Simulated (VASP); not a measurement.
# Energy of InAgSe2 along an even scaling of the cell

System: InAgSe2 (I-42d, 8 atoms in the cell).
Method: Kohn-Sham DFT of a periodic cell, PBE, VASP PAW PBE potentials, recommended, no spin polarisation (VASP 6.6.1).

The 7 runs differ only in the geometry, by an even scaling of the cell at fixed fractional positions. The structure derives from an entry of the Crystallography Open Database.

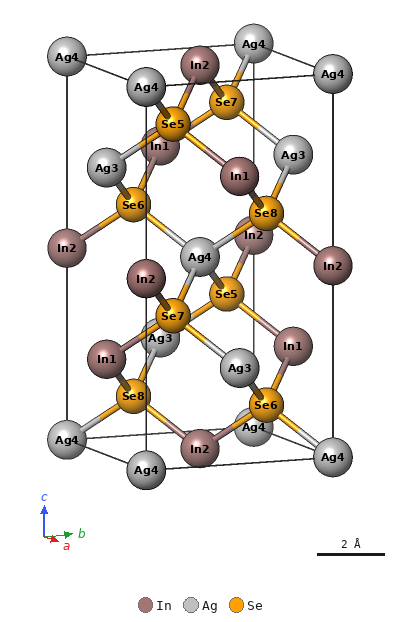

Figure 1. The structure of run 4 (ball-and-stick view of the cell 2 times as large as that of the calculation, set on its symmetry axes, seen slightly off an axis; atoms are numbered from 1 in the order of the input).

**INCAR of run 4**
```
SYSTEM = InAgSe2
PREC = Accurate
ENCUT = 520
EDIFF = 1E-7
ISMEAR = -1
SIGMA = 0.05
LREAL = .False.
LASPH = .True.
NELM = 60
ALGO = Normal
ISIF = 2
LWAVE = .False.
LCHARG = .False.
GGA = PE
NBANDS = 46
```

**KPOINTS of run 4**
```
regular mesh
0
Gamma
  6 6 6
  0 0 0
```

**POSCAR of run 4**
```
InAgSe2
1.0
   -3.0450000000      3.0450000000      5.8350000000
    3.0450000000     -3.0450000000      5.8350000000
    3.0450000000      3.0450000000     -5.8350000000
In Ag Se
2 2 4
Direct
    0.2500000000      0.7500000000      0.5000000000
    0.5000000000      0.5000000000      0.0000000000
    0.7500000000      0.2500000000      0.5000000000
    0.0000000000      0.0000000000      0.0000000000
    0.1250000000      0.6250000000      0.0000000000
    0.8750000000      0.8750000000      0.5000000000
    0.6250000000      0.1250000000      0.0000000000
    0.3750000000      0.3750000000      0.5000000000
```

Command:
```bash
cat potpaw_PBE.64/In_d/POTCAR potpaw_PBE.64/Ag/POTCAR potpaw_PBE.64/Se/POTCAR > POTCAR
mpirun -np 1 vasp_std > vasp.out
```

Run 6 has the same physical settings and fractional positions; its lattice vectors (Å) are:
```
  -3.085070    3.085070    5.911785
   3.085070   -3.085070    5.911785
   3.085070    3.085070   -5.911785
```

**Results, with one run withheld**

| run | volume per atom (Å³) | free energy per atom, from the lowest run given (meV) | pressure (GPa) | gap on the mesh (eV) |
| --- | --- | --- | --- | --- |
| 1 | 25.428 | 77.25 | 8.09 | 0.06 |
| 2 | 25.969 | 52.71 | 6.41 | 0.00 |
| 3 | 26.510 | 33.53 | 4.91 | 0.00 |
| 4 | 27.051 | 19.14 | 3.57 | 0.00 |
| 5 | 27.592 | 9.04 | 2.37 | 0.00 |
| 6 | 28.133 | ? | ? | ? |
| 7 | 28.674 | 0.00 | 0.33 | 0.00 |

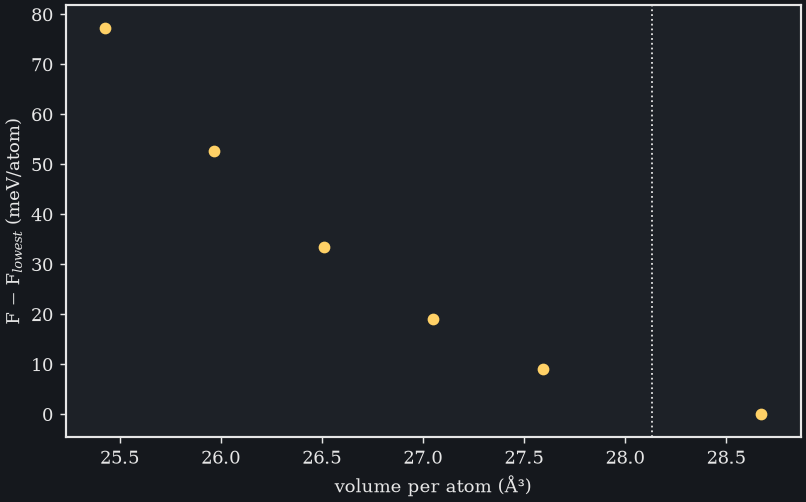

Figure 2. Free energy per atom of the runs given; the dotted line marks run 6.

What should run 6 give?

A cubic polynomial in V^(−2/3) (the Birch–Murnaghan form), fitted to the 6 runs given, misses them by under 0.01 meV per atom. With x = V^(−2/3) − 0.11156 Å⁻², it reads F = 24.286 + 9269.6 x + 8.9255e+05 x² + 3.0884e+06 x³ (meV per atom). At run 6 it gives 2.79 meV per atom, and the run itself gives 2.80. The slope of the fit gives a pressure −dF/dV of 1.32 GPa there, and the run prints 1.29 GPa. The fit has no minimum inside this range. The gap on the mesh lies between 0.00 eV (run 2) and 0.06 eV (run 1); run 6 has 0.00 eV. These are gaps of this functional on this mesh, which can miss the band edges; they aren't the measured gap.

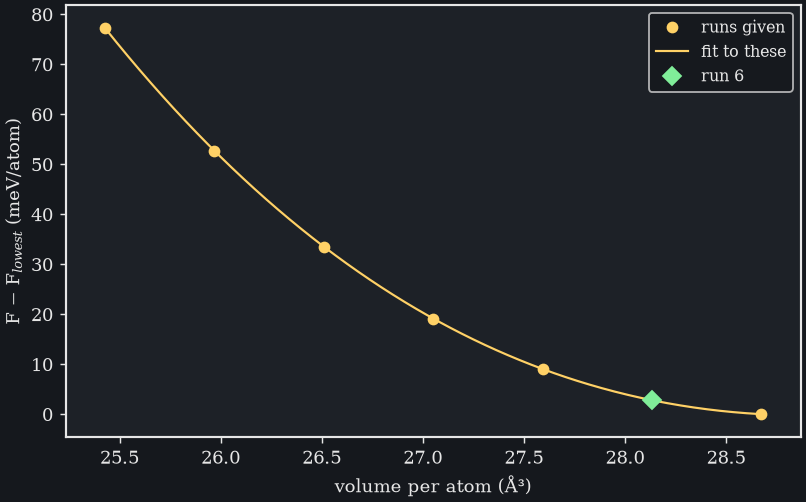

Figure 3. The fit and the withheld run.

**OSZICAR and lines of OUTCAR (run 6)**
```
N       E                     dE             d eps       ncg     rms          rms(c)
DAV:   1     0.654372836249E+03    0.65437E+03   -0.31660E+04  2760   0.159E+03
DAV:   2     0.607171524112E+02   -0.59366E+03   -0.57060E+03  2772   0.402E+02
DAV:   3    -0.240295370073E+02   -0.84747E+02   -0.82715E+02  3294   0.159E+02
DAV:   4    -0.288421711713E+02   -0.48126E+01   -0.47681E+01  3304   0.374E+01
DAV:   5    -0.290245649123E+02   -0.18239E+00   -0.18214E+00  3668   0.814E+00    0.104E+01
DAV:   6    -0.279396771719E+02    0.10849E+01   -0.23799E+00  3524   0.218E+01    0.737E+00
DAV:   7    -0.279401162765E+02   -0.43910E-03   -0.15574E+00  3734   0.661E+00    0.298E+00
DAV:   8    -0.279355632948E+02    0.45530E-02   -0.78537E-02  3564   0.211E+00    0.126E+00
DAV:   9    -0.279372213694E+02   -0.16581E-02   -0.19026E-02  3488   0.650E-01    0.242E-01
DAV:  10    -0.279376887427E+02   -0.46737E-03   -0.82187E-04  3814   0.322E-01    0.123E-01
DAV:  11    -0.279380800068E+02   -0.39126E-03   -0.53212E-04  3216   0.111E-01    0.252E-02
DAV:  12    -0.279381160041E+02   -0.35997E-04   -0.60778E-05  3126   0.889E-02    0.100E-02
DAV:  13    -0.279381217607E+02   -0.57566E-05   -0.11464E-05  3580   0.194E-02    0.460E-03
DAV:  14    -0.279381235226E+02   -0.17619E-05   -0.30979E-06  3058   0.794E-03    0.140E-03
DAV:  15    -0.279381236655E+02   -0.14294E-06   -0.13243E-07  2494   0.313E-03    0.583E-04
DAV:  16    -0.279381236092E+02    0.56290E-07   -0.10837E-07  2050   0.254E-03
   1 F= -.27938124E+02 E0= -.27937302E+02  d E =-.164370E-02
[... from OUTCAR:]
  free energy    TOTEN  =       -27.93812361 eV
  energy without entropy =      -27.93647991  energy(sigma->0) =      -27.93730176
 E-fermi :   3.4343     XC(G=0):  -8.9186     alpha+bet : -8.8594
  free  energy   TOTEN  =       -27.9381236092 eV
  energy  without entropy=      -27.9364799121  energy(sigma->0) =      -27.93730176
```

Wall time of the runs with 8 atoms in the input: PBE equation of state (6 runs), 4.9 to 5.5 min each; PBE single point, 6 min. They ran on one MPI rank of AMD EPYC 9R14 (Zen 4). This isn't a like-for-like benchmark. The hosts were shared with other jobs.
